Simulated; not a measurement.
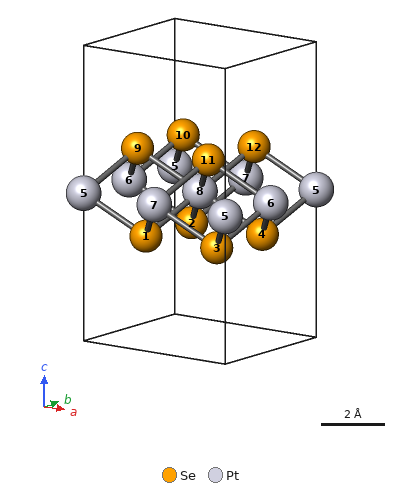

*The input geometry (ball-and-stick view of the cell of the calculation, with the vacuum cut short, seen slightly off an axis; atoms are numbered from 1 in the order of the input).*

# Run report: PtSe$_{2}$, single-point calculation

PtSe$_{2}$ (slab, 12 atoms in the cell), computed with DFT PBE+D3(BJ), scalar-relativistic, plane waves, PAW, no spin polarisation.

The structure derives from an entry of the Crystallography Open Database. It belongs to a series of runs on one base structure; here: the slab at its places in the relaxed adsorbed structure. Figures and captions count atoms from 1; the log counts them from 0 in places.

The input
```yaml
crystal:
  lattice:
    - [7.5434048737, 0.0, 0.0]
    - [-3.7717024368, 6.5327802516, 0.0]
    - [0.0, 0.0, 20.5608116858]
  atoms:
    - { symbol: Se, position: [0.3333333333, 0.1666666667, 0.3890896975] }
    - { symbol: Se, position: [0.3333333333, 0.6666666667, 0.3890896975] }
    - { symbol: Se, position: [0.8333333333, 0.1666666667, 0.3890896975] }
    - { symbol: Se, position: [0.8333333333, 0.6666666667, 0.3890896975] }
    - { symbol: Pt, position: [2.51049e-05, 7.07635e-05, 0.4516006642] }
    - { symbol: Pt, position: [4.9805e-06, 0.5000141232, 0.4517444805] }
    - { symbol: Pt, position: [0.499994982, -2.63777e-05, 0.4517739538] }
    - { symbol: Pt, position: [0.5000241279, 0.5000202354, 0.4517416211] }
    - { symbol: Se, position: [0.1665211331, 0.3330486214, 0.5143209394] }
    - { symbol: Se, position: [0.1663515356, 0.8335501946, 0.514181311] }
    - { symbol: Se, position: [0.666666724, 0.3333046959, 0.5144227488] }
    - { symbol: Se, position: [0.6671348026, 0.8334606594, 0.5141905176] }
basis:
  ecutwfc: 420
kpoints:
  mp_grid: { grid: [3, 3, 1] }
hamiltonian:
  xc: pbe
  dispersion: d3bj
scf:
  occupations: { method: gaussian, width: 0.1 }
output:
  forces: true
  eigenvalues: true
  write_density: true
  volumetric_format: npy
efield:
  axis: 3
  dipole_correction: true
  ramp_width: 0.04
```

Launch command:
```bash
dft run input.yaml --threads 4 --pin off --max-ram 10240MiB --backend cpu --events-out ev --progress --plain --runs-dir out
```

What the program printed
```
Engine: dft, aarch64-unknown-linux-gnu
Pseudopotentials: kind: paw
Pseudopotential: Se, paw, valence charge 16, recommended cutoff 420 eV (normal), Se.paw
Pseudopotential: Pt, paw, valence charge 18, recommended cutoff 420 eV (normal), Pt.paw
Functional definition: PBE
  parameter kappa = 0.804
  parameter beta = 0.06672455060314922
  exchange = pbe_x(kappa = kappa, mu = beta*pi^2/3)
  correlation = pbe_c(beta = beta)
Crystal: 12 atoms, lattice volume = 1013.225 Å³
Basis set: ecut = 420 eV, 19833 PW (Γ), exchange–correlation on 108×108×288 points (8 copies of the dense FFT grid, shifted against one another)
Bands: 120, of which v1, the nominal top of the filled ones, is band 100 counted from 1 (99 counted from 0)
Symmetry: 1 space group operations
Space group: P1 (ITA 1), of the structure as read, at distance tolerance 1.0e-4 Å
k-points: 5 of 9 (time reversal used)
Non-local potential: Se, projectors of the file, l = 0: 2, l = 1: 2, l = 2: 3, l = 3: 1
Non-local potential: Pt, projectors of the file, l = 0: 3, l = 1: 2, l = 2: 2, l = 3: 1
PAW form: soft (Blöchl's): semilocal exchange-correlation on the pseudo side does not see the compensation charge
PAW one-centre angular grid: Se, 590 points (default); XC on 64 Gauss nodes
PAW one-centre angular grid: Pt, 590 points (default); XC on 64 Gauss nodes
Initial density: superposition of atomic densities (neutral atoms: chi_scale 0, normalization atom), corrected by the library's trained network
Initial wavefunctions: pseudopotential atomic-orbital guess
Functional: x = pbe(κ = 0.804, μ = 0.2195149727645171), c = pbe(β = 0.06672455060314922)
SCF iter   1: F=—  HF=-93852.910303 eV  |F-HF|=—  |Δ(HF+E_count)|=         —  Δρ=1.59e-3  dr2=2.56e-2  ethr=1.77e-3  p=-0.000 e·Å  D=-1.39e-5 V/Å  ΔV_dip=0.00 eV  dr2_dipole=1.70e-7  V_vac-E_F(+/−)=4.89/4.89 eV  ⟨swp⟩=7.8  Hψ=2320  notcnv=0  defer=6
efield: sawtooth ramp at fractional position 0.9318 (placed from the atoms, in the widest stretch of the axis that holds none; the zero of the levels goes with the place), width 0.0400; the density the first Hamiltonian is built on has a dipole p = -0.000 e·Å; the dipole correction subtracts the counter field D = -1.39e-5 V/Å, which shifts the + side's vacuum level by +0.00 eV against the − side's; the planar-averaged density in the ramp window peaks in size at 4.8e-6 e/Å³
preconditioner: auto → Resta (q_TF=auto, 2.082 Å⁻¹)  ε∞=2.4  [insulator: Δε(μ)=1.665 eV  Ē_g=9.164 eV  σ=0.100 eV  W_gap=1.00  n_scr=174 (ndim 8)  ℏωp=10.9 eV  f_vac=0.715  D(μ)=0.00/eV (n_scr^D=0)  ε∞_Penn≈2.4  vacuum switching on, ρ_ref=6.1e-3 e/Å³]
SCF iter   2: F=—  HF=-93852.906995 eV  |F-HF|=—  |Δ(HF+E_count)|=   3.31e-3  Δρ=8.70e-4  dr2=1.13e-2  ethr=1.28e-5  p=-0.000 e·Å  D=-6.23e-5 V/Å  ΔV_dip=0.00 eV  dr2_dipole=5.28e-7  V_vac-E_F(+/−)=4.92/4.92 eV  ⟨swp⟩=3.2  Hψ=1284  notcnv=0  defer=11
SCF iter   3: F=—  HF=-93852.905996 eV  |F-HF|=—  |Δ(HF+E_count)|=   9.99e-4  Δρ=4.61e-4  dr2=1.89e-3  ethr=5.65e-6  p=0.000 e·Å  D=7.54e-6 V/Å  ΔV_dip=-0.00 eV  dr2_dipole=4.88e-7  V_vac-E_F(+/−)=4.90/4.90 eV  ⟨swp⟩=2.0  Hψ=717  notcnv=0  defer=11
SCF iter   4: F=—  HF=-93852.906249 eV  |F-HF|=—  |Δ(HF+E_count)|=   2.53e-4  Δρ=1.66e-4  dr2=2.81e-4  ethr=9.43e-7  p=-0.001 e·Å  D=-1.07e-4 V/Å  ΔV_dip=0.00 eV  dr2_dipole=4.28e-6  V_vac-E_F(+/−)=4.91/4.90 eV  ⟨swp⟩=2.6  Hψ=720  notcnv=0  defer=11
SCF iter   5: F=—  HF=-93852.906352 eV  |F-HF|=—  |Δ(HF+E_count)|=   1.02e-4  Δρ=6.18e-5  dr2=2.11e-4  ethr=1.40e-7  p=0.002 e·Å  D=2.77e-4 V/Å  ΔV_dip=-0.01 eV  dr2_dipole=4.26e-5  V_vac-E_F(+/−)=4.91/4.91 eV  ⟨swp⟩=2.0  Hψ=760  notcnv=0  defer=11
SCF iter   6: F=—  HF=-93852.906356 eV  |F-HF|=—  |Δ(HF+E_count)|=   4.64e-6  Δρ=1.44e-5  dr2=2.69e-6  ethr=1.06e-7  p=-0.000 e·Å  D=-2.43e-5 V/Å  ΔV_dip=0.00 eV  dr2_dipole=6.88e-8  V_vac-E_F(+/−)=4.91/4.91 eV  ⟨swp⟩=2.0  Hψ=619  notcnv=0  defer=11
SCF iter   7: F=—  HF=-93852.906347 eV  |F-HF|=—  |Δ(HF+E_count)|=   9.07e-6  Δρ=8.37e-6  dr2=1.24e-6  ethr=1.35e-9  p=-0.000 e·Å  D=-9.74e-6 V/Å  ΔV_dip=0.00 eV  dr2_dipole=3.66e-9  V_vac-E_F(+/−)=4.91/4.91 eV  ⟨swp⟩=2.6  Hψ=762  notcnv=0  defer=11
SCF iter   8: F=—  HF=-93852.906347 eV  |F-HF|=—  |Δ(HF+E_count)|=   6.61e-8  Δρ=4.03e-6  dr2=2.67e-7  ethr=6.21e-10  p=-0.000 e·Å  D=-1.33e-5 V/Å  ΔV_dip=0.00 eV  dr2_dipole=4.84e-10  V_vac-E_F(+/−)=4.91/4.91 eV  ⟨swp⟩=2.0  Hψ=720  notcnv=0  defer=11
SCF iter   9: F=-93852.906348 eV  HF=-93852.906348 eV  |F-HF|=7.53e-8  |Δ(HF+E_count)|=   1.85e-7  Δρ=1.35e-6  dr2=3.04e-8  ethr=5.00e-11  p=-0.000 e·Å  D=-1.30e-5 V/Å  ΔV_dip=0.00 eV  dr2_dipole=4.59e-14  V_vac-E_F(+/−)=4.91/4.91 eV  ⟨swp⟩=13.6  Hψ=2664  notcnv=0
SCF 1 converged in 9 iterations: F = -93852.906348 eV  dr2 = 3.04e-8
  greatest PAW one-centre occupation: 1.000 electrons in one spin orbital (limit 2), on the Pt atom at site 4 (counted from 0), in its partial waves of l = 0
SCF converged after 9 iterations
Free energy (F): -93852.906348 eV
Harris-Foulkes:  -93852.906348 eV  (|F-HF|=7.53e-8)
Internal energy: -93852.906348 eV  (E = F + TS)
E sigma→0 (E₀):  -93852.906348 eV
Fermi energy:    -0.611871 eV
Dipole field:    D = -0.000013 V/Å  (p = -0.000072 e·Å, saw-weighted, corrected)
Work function:   Φ+ = 4.9112 eV   Φ− = 4.9109 eV
Levels:          The Fermi level and band energies are counted from a zero that moves with the ramp; work functions are not
--- Per-component energies (eV) ---
  E_band       = -6530.715545
  E_kinetic    = 3488.804356
  E_local      = -191311.236943  (includes V_loc(G=0)·N_el)
  E_nonlocal   = -3963.432879
  E_hartree    = 93329.722505
  E_xc         = -1877.264994
  E_vxc        = -1991.948905  (∫ρ·V_xc dr)
  E_paw        = -53111.015698  (= ΣΔE_a)
  E_vpaw       = 587.615195  (= ΣTr[D̂ρ^β])
  E_aug_tail   = -0.004008  (compensation charges beyond the density's cutoff)
  E_efield     = 0.000000  (sawtooth field / dipole correction)
  E_vefield    = -0.000003  (∫n·V_field dr)
  E_ewald      = 59595.002936
  E_disp       = -3.481623  (pairwise vdW)
  E_smearing   = -0.000000  (= −TS)
  E_closure    = -0.000000  (closes the sum)
  Σ components = -93852.906348   (vs F -93852.906348, Δ=0.00e0)
--- Forces (eV/Å), atoms counted from 1 ---
  atom   1  Se     0.01200053     0.00698481    -0.00349930
  atom   2  Se     0.00008141     0.00061310     0.00677103
  atom   3  Se    -0.01196731     0.00696585    -0.00338623
  atom   4  Se     0.00037886    -0.01066808    -0.00772182
  atom   5  Pt     0.00029942    -0.00004973    -0.00477629
  atom   6  Pt    -0.00491123    -0.00450565    -0.00831546
  atom   7  Pt    -0.00078223     0.00658953    -0.02018944
  atom   8  Pt     0.00386527    -0.00797121    -0.00783912
  atom   9  Se     0.00042448     0.01586268     0.00246849
  atom  10  Se     0.02273276    -0.01033162     0.02838254
  atom  11  Se    -0.00055985     0.00226698    -0.00894678
  atom  12  Se    -0.02156241    -0.00575596     0.02699570
  max |Σ_I F_I| component: 5.67e-5 eV/Å
--- Band table (eV; the first three rows and the last of 5) ---
  k-point 0: bands = ["-99.8330", "-99.8272", "-99.8270", "-99.8263", "-54.0763", "-54.0761", "-54.0714", "-54.0683", "-54.0682", "-54.0665", "-54.0641", "-54.0639", "-53.9657", "-53.9599", "-53.9595", "-53.9585", "-48.7782", "-48.7782", "-48.7780", "-48.7779", "-48.7778", "-48.7776", "-48.7772", "-48.7771", "-48.7762", "-48.7762", "-48.7756", "-48.7756", "-48.7736", "-48.7736", "-48.7733", "-48.7733", "-48.7397", "-48.7396", "-48.7393", "-48.7392", "-48.7389", "-48.7381", "-48.7381", "-48.7379", "-48.7373", "-48.7373", "-48.7368", "-48.7367", "-48.7347", "-48.7346", "-48.7345", "-48.7343", "-48.7244", "-48.7239", "-48.7237", "-48.7237", "-48.7228", "-48.7224", "-48.7202", "-48.7200", "-15.3583", "-13.9312", "-13.9306", "-13.9300", "-13.7800", "-13.7797", "-13.7759", "-13.5358", "-7.4109", "-7.4101", "-7.4099", "-6.4965", "-6.4964", "-6.3564", "-5.9971", "-5.9951", "-5.9910", "-5.2407", "-5.2368", "-5.2361", "-5.0900", "-5.0898", "-5.0895", "-4.2171", "-4.2170", "-3.7375", "-3.7373", "-3.7343", "-3.6884", "-3.6836", "-3.6832", "-3.3659", "-3.3631", "-3.3617", "-3.3195", "-3.3178", "-3.3167", "-2.7325", "-2.7315", "-2.7310", "-2.5848", "-1.9519", "-1.5012", "-1.5011", "0.9046", "0.9067", "0.9082", "1.2700", "1.2705", "1.2733", "1.4918", "1.4921", "3.0655", "3.2936", "3.2939", "3.3042", "3.8283", "4.1633", "4.3544", "4.7895", "4.7909", "4.7915", "5.2087", "5.5788"]
  k-point 1: bands = ["-99.8330", "-99.8272", "-99.8270", "-99.8263", "-54.0758", "-54.0749", "-54.0704", "-54.0688", "-54.0681", "-54.0667", "-54.0656", "-54.0646", "-53.9657", "-53.9599", "-53.9595", "-53.9586", "-48.7781", "-48.7780", "-48.7779", "-48.7779", "-48.7777", "-48.7776", "-48.7772", "-48.7771", "-48.7763", "-48.7762", "-48.7757", "-48.7756", "-48.7737", "-48.7736", "-48.7734", "-48.7733", "-48.7396", "-48.7395", "-48.7393", "-48.7391", "-48.7386", "-48.7382", "-48.7382", "-48.7380", "-48.7373", "-48.7372", "-48.7368", "-48.7368", "-48.7348", "-48.7347", "-48.7345", "-48.7343", "-48.7244", "-48.7239", "-48.7237", "-48.7237", "-48.7228", "-48.7224", "-48.7202", "-48.7200", "-15.0811", "-14.4132", "-13.9953", "-13.9928", "-13.7215", "-13.7199", "-13.6602", "-13.5706", "-6.9776", "-6.9747", "-6.7203", "-6.4916", "-6.3277", "-6.1367", "-6.1357", "-6.0992", "-6.0528", "-5.8995", "-5.5457", "-5.5453", "-5.1399", "-4.9008", "-4.8981", "-4.8125", "-4.8115", "-4.6876", "-4.3898", "-4.3567", "-3.6723", "-3.6654", "-3.6566", "-3.4208", "-3.4207", "-3.3292", "-2.7851", "-2.7843", "-2.7587", "-2.3477", "-2.0493", "-2.0463", "-1.9287", "-1.6411", "-1.5797", "-1.5433", "0.2113", "0.3194", "0.3971", "0.4007", "0.7972", "0.8031", "1.1553", "1.1897", "3.5462", "3.8931", "4.1258", "4.1294", "4.2558", "4.7158", "4.9201", "5.0529", "5.3151", "5.5949", "5.6960", "5.6970"]
  k-point 2: bands = ["-99.8330", "-99.8272", "-99.8270", "-99.8263", "-54.0757", "-54.0750", "-54.0703", "-54.0688", "-54.0679", "-54.0670", "-54.0659", "-54.0643", "-53.9657", "-53.9598", "-53.9596", "-53.9585", "-48.7781", "-48.7780", "-48.7779", "-48.7779", "-48.7778", "-48.7776", "-48.7772", "-48.7771", "-48.7763", "-48.7762", "-48.7757", "-48.7756", "-48.7736", "-48.7736", "-48.7734", "-48.7734", "-48.7397", "-48.7396", "-48.7392", "-48.7389", "-48.7387", "-48.7384", "-48.7382", "-48.7379", "-48.7374", "-48.7372", "-48.7370", "-48.7367", "-48.7347", "-48.7346", "-48.7345", "-48.7344", "-48.7244", "-48.7239", "-48.7238", "-48.7237", "-48.7228", "-48.7224", "-48.7202", "-48.7200", "-15.0811", "-14.4132", "-13.9947", "-13.9934", "-13.7215", "-13.7200", "-13.6601", "-13.5706", "-6.9770", "-6.9753", "-6.7202", "-6.4916", "-6.3276", "-6.1366", "-6.1359", "-6.0991", "-6.0528", "-5.8996", "-5.5462", "-5.5449", "-5.1399", "-4.9013", "-4.8977", "-4.8126", "-4.8115", "-4.6876", "-4.3900", "-4.3565", "-3.6718", "-3.6658", "-3.6566", "-3.4212", "-3.4202", "-3.3292", "-2.7853", "-2.7839", "-2.7587", "-2.3477", "-2.0485", "-2.0472", "-1.9287", "-1.6411", "-1.5796", "-1.5433", "0.2113", "0.3194", "0.3962", "0.4018", "0.7987", "0.8015", "1.1557", "1.1891", "3.5463", "3.8931", "4.1252", "4.1301", "4.2558", "4.7158", "4.9201", "5.0529", "5.3151", "5.5949", "5.6961", "5.6969"]
  k-point 4: bands = ["-99.8330", "-99.8272", "-99.8270", "-99.8263", "-54.0757", "-54.0751", "-54.0703", "-54.0688", "-54.0679", "-54.0671", "-54.0659", "-54.0643", "-53.9657", "-53.9598", "-53.9596", "-53.9585", "-48.7781", "-48.7780", "-48.7779", "-48.7778", "-48.7778", "-48.7776", "-48.7772", "-48.7771", "-48.7763", "-48.7762", "-48.7757", "-48.7756", "-48.7736", "-48.7736", "-48.7734", "-48.7734", "-48.7397", "-48.7396", "-48.7392", "-48.7388", "-48.7387", "-48.7384", "-48.7382", "-48.7379", "-48.7374", "-48.7372", "-48.7370", "-48.7367", "-48.7347", "-48.7346", "-48.7345", "-48.7344", "-48.7244", "-48.7239", "-48.7238", "-48.7237", "-48.7228", "-48.7224", "-48.7202", "-48.7200", "-15.0811", "-14.4132", "-13.9946", "-13.9935", "-13.7215", "-13.7200", "-13.6601", "-13.5706", "-6.9769", "-6.9754", "-6.7202", "-6.4916", "-6.3276", "-6.1366", "-6.1359", "-6.0991", "-6.0527", "-5.8996", "-5.5462", "-5.5450", "-5.1399", "-4.9014", "-4.8976", "-4.8123", "-4.8118", "-4.6876", "-4.3900", "-4.3565", "-3.6718", "-3.6657", "-3.6567", "-3.4212", "-3.4201", "-3.3292", "-2.7854", "-2.7838", "-2.7587", "-2.3477", "-2.0484", "-2.0473", "-1.9287", "-1.6412", "-1.5796", "-1.5434", "0.2113", "0.3194", "0.3960", "0.4020", "0.7988", "0.8014", "1.1556", "1.1891", "3.5463", "3.8931", "4.1251", "4.1302", "4.2558", "4.7158", "4.9201", "5.0529", "5.3151", "5.5949", "5.6961", "5.6969"]
```

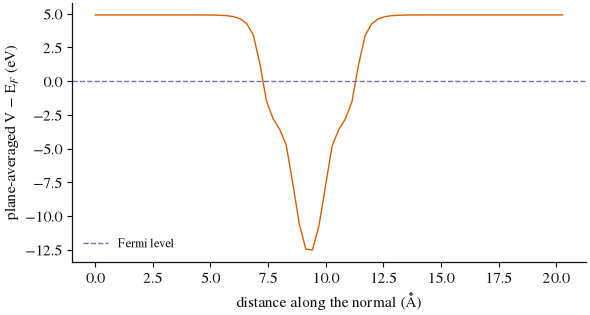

*Plane average of the electrostatic potential energy of an electron across the cell, from the Fermi level.*

The vacuum level lies 4.91 eV above the Fermi level.

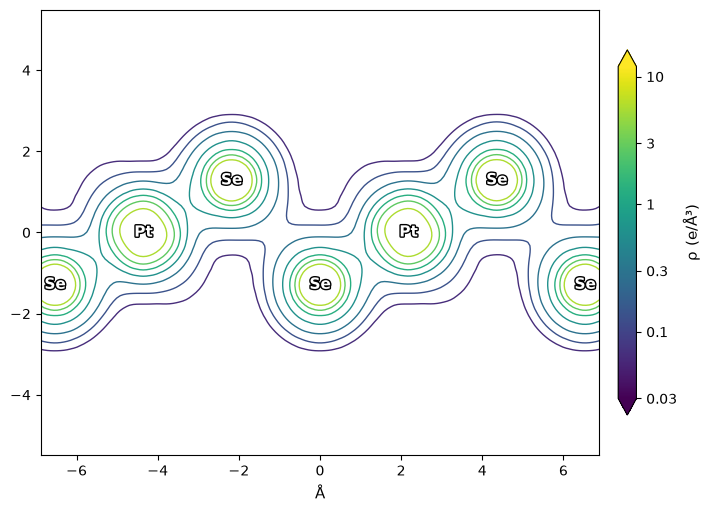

*Valence charge density (pseudo) on the (110) plane of the calculation cell, a cut from vacuum to vacuum.*

The section cuts through Se and Pt sites. Pt–Se (2.53 Å): the density is about 0.57 e/Å³ at the midpoint. The density dies away to nearly zero in the vacuum. The fields are those of the smooth PAW valence density.

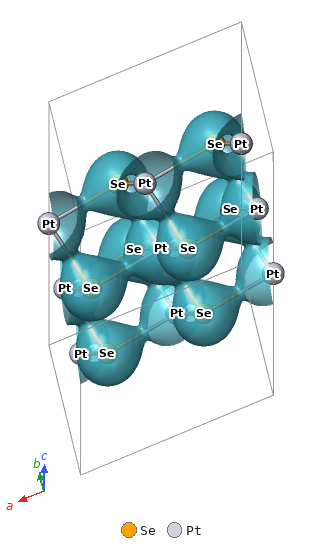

*Isosurface of the valence charge density (pseudo) at 0.5 e/Å³ (cyan), seen at an oblique angle. Sticks mark near contacts.*

At this value the density is joined into sheets; it holds about 85 % of the electrons treated as valence (semicore included). On the grid the lowest density along these lines, outside the cores, is 0.57 e/Å³ (Pt–Se, 2.53 Å).

Key numbers

| quantity | value |
| --- | --- |
| outcome | converged |
| electrons treated | 200 |
| free energy | −93852.9063 eV |
| vacuum level above the Fermi level, top face | 4.91 eV |
| vacuum level above the Fermi level, bottom face | 4.91 eV |
| Fermi energy | −0.612 eV |
| gap on the k-point mesh | 1.64 eV |
| vacuum level above the Fermi level (upper face) | 4.91 eV |
| largest force (length of the vector) | 0.038 eV/Å |
| hardware | 4 threads of Arm Neoverse V2, 24 GiB of memory available, shared host |
| wall time | 18 s (CPU time 72 s) |
| peak memory | 2.5 GiB |

Notes

Spin–orbit coupling is left out, which matters for Pt.
